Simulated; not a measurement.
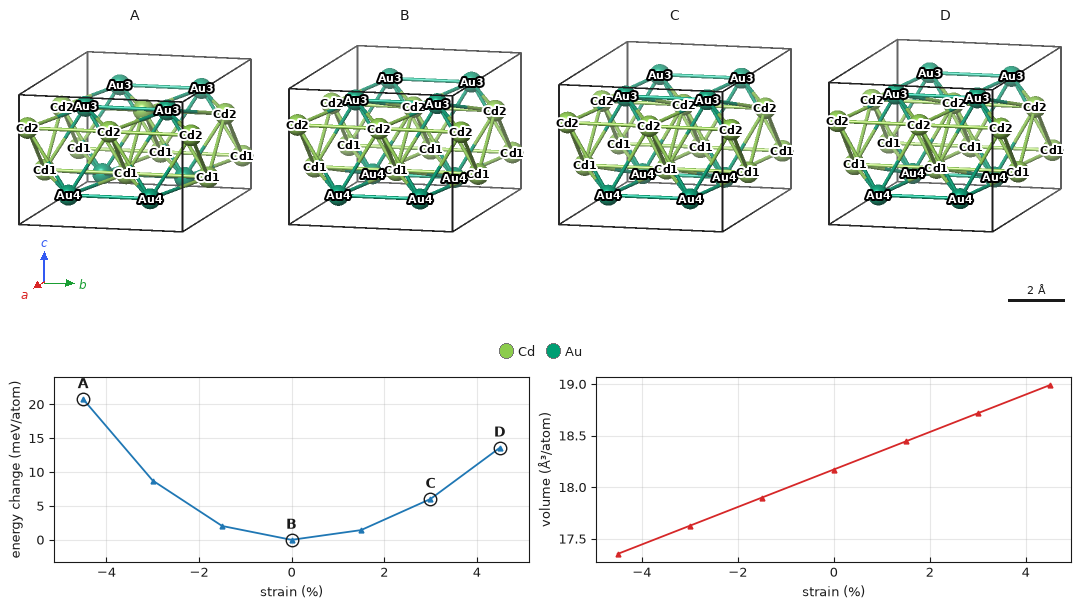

Members of a series of calculations on crystalline CdAu (set up in Pmma), marked on the first curve. Style: ball-and-stick. Shown: the cell of the calculation, repeated to show the pattern, slightly off an axis.

Computed with an electronic-structure code, DFT PBEsol, scalar-relativistic, plane waves, PAW. (plane-wave cutoff 420 eV; k-point mesh 12 × 18 × 10; occupations gaussian; smearing width 0.1 eV; no spin polarisation)

### Which kind of strain is it, and how does the structure respond?

Strain along c alone, the other axes held, atoms relaxed. A (strain −4.5 %): energy change 20.8 meV/atom, volume 17.35 Å³ per atom. B (strain 0.0 %): energy change 0.0 meV/atom, volume 18.17 Å³ per atom. C (strain 3.0 %): energy change 6.0 meV/atom, volume 18.72 Å³ per atom. D (strain 4.5 %): energy change 13.6 meV/atom, volume 18.99 Å³ per atom. The rest compares A with D. The drawn cell changes as follows: a unchanged at 9.589 Å, b unchanged at 6.102 Å, c 4.746 → 5.193 Å (+9.4 %); the volume changes by +9.4 %. Some distances before and after: Au–Cd 2.833 → 3.042 Å, Au–Cd 2.809 → 2.981 Å, Au–Cd 2.879 → 2.917 Å.

Wall time of the runs with 4 atoms in the input, where recorded: PBEsol single point, 63 s; PBEsol relaxation (6 runs), 3.5 to 4.1 min each. They ran on one thread of Arm Neoverse V1. The times give a sense of scale, and aren't a controlled comparison. The hosts were shared, and the program was a development build.
